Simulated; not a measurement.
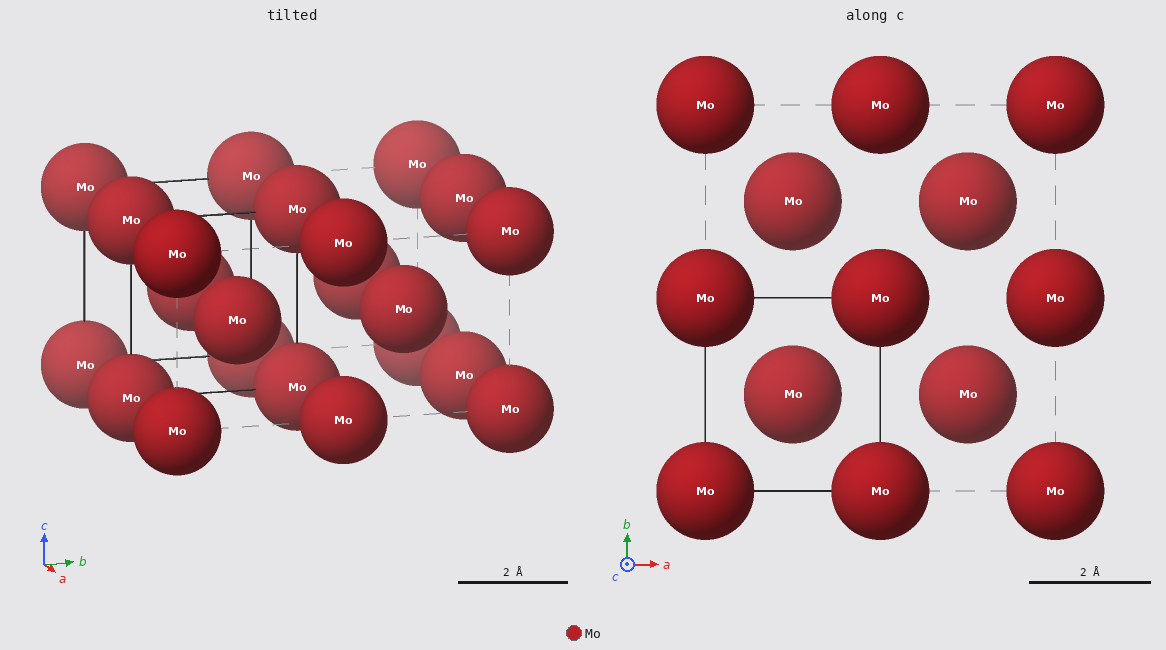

The crystal in a spheres-only representation, seen slightly off an axis and along the c axis. The solid frame is a single conventional unit cell within a 2×2×1 block. Cell: a = 2.901 Å, b = 3.200 Å, c = 3.350 Å, α = 90.00°, β = 90.00°, γ = 90.00°.

Description:

The element is molybdenum. The structure has Immm (No. 71) symmetry and a body-centred orthorhombic lattice. The cell holds two atoms. Around each Mo lie ten Mo at about 2.7 to 2.9 Å. Some metal-metal contacts may not be counted.

The structure was taken from a structure based on an entry of the Materials Project. The cell was then strained or its atoms displaced on purpose. A calculation with the program used it as input.

At this level of theory the cell isn't at rest (compressed, at 6 GPa), so its distances can differ from those at equilibrium, the more so the softer the solid.

Time and hardware: the PBE single point behind this (4 atoms in its input) took 10 s of wall time on 8 threads of AMD EPYC (Zen 3), with a peak memory of 0.87 GiB. The host was shared, so the time is rough. The program was a development build.
